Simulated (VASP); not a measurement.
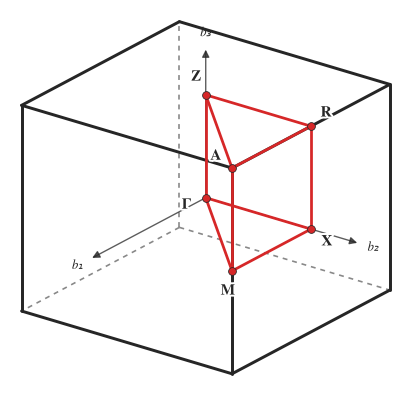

Crystal: MnPt, coordinates from a relaxation with VASP Kohn-Sham DFT of a periodic cell, PBE with D3(BJ), VASP PAW PBE potentials, recommended in VASP 6.6.1. The figure shows the first Brillouin zone with its special points and a band path. Geometry calculated from the standardised cell; symmetry tolerance 0.002 Å.

Labels and path follow the convention of Hinuma et al. (2017), as computed by seekpath; the arrows show the directions of the reciprocal primitive vectors b₁, b₂, b₃.

Q: What lattice type do the shape and the labels point to?

A: A primitive tetragonal lattice (tP; extended symbol tP1). The zone is a parallelepiped in its combinatorial type: 6 faces (6 with 4 edges), 12 edges, 8 vertices.

Q: Write the standard path through the labelled points.

A: Γ–X–M–Γ–Z–R–A–Z | X–R | M–A

The PBE+D3(BJ) cell relaxation behind this (2 atoms in its input) took 5.5 min on one MPI rank of Intel Xeon Platinum 8375C (Ice Lake). The command was `mpirun -np 1 vasp_std > vasp.out`. The host was shared, so the time is rough.
